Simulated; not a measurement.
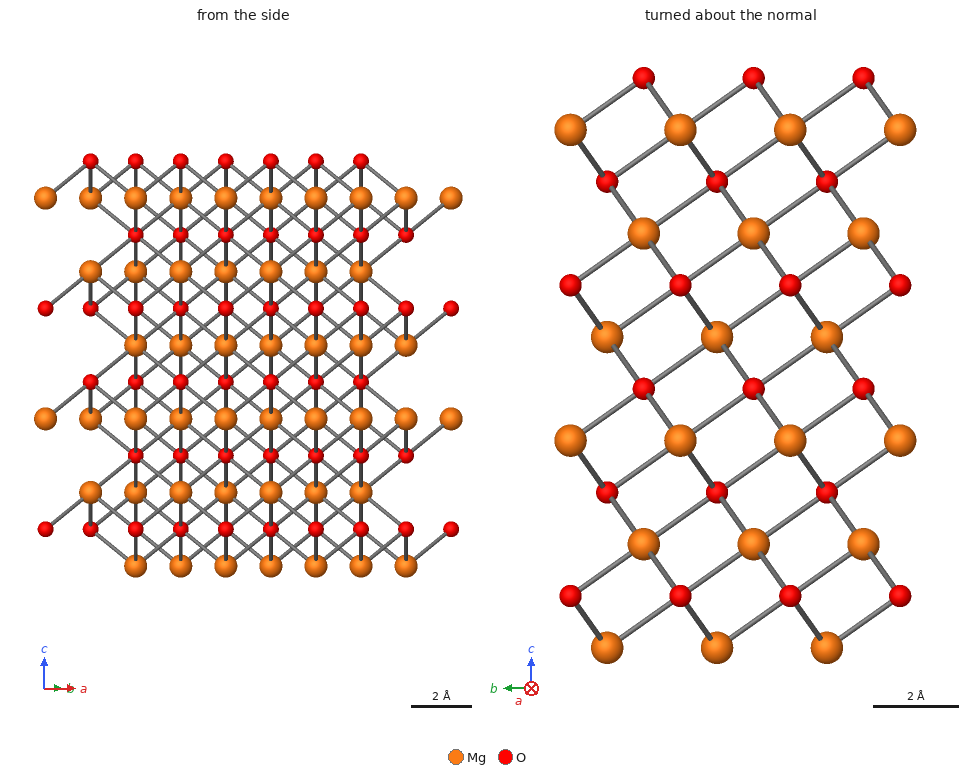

A ball-and-stick picture of a periodic slab, seen from the side and turned about the normal. The surface normal points up in side views; the vacuum is left out. 3×3 cells are drawn in the plane, with atoms at the edges repeated.

The cell holds 6 Mg, 6 O.

Which species face the vacuum on either side?

Answer. The top face ends in O, the bottom face in Mg. The faces differ, so the slab can carry a dipole.

How thick is it?

Answer. About 14 Å from the lowest to the highest atom.

Give the sequence of planes from the top.

Answer. Twelve planes: O / Mg / O / Mg / O / Mg / O / Mg / O / Mg / O / Mg.

Starting structure: a measured structure from the Crystallography Open Database. The crystal was then opened or pressed together across a cut. The program was used for an electronic-structure calculation on it.

At this level of theory the run's own cell isn't at rest (forces up to 1.2 eV/Å), so its distances can differ from those at equilibrium, the more so the softer the solid.

Run time: the PBE single point behind this (12 atoms in its input) took 8.7 s (wall time) on 2 threads of virtual AMD Turin (Zen 5), with a peak memory of 0.53 GiB. The host was shared with other jobs. The program was a development build.
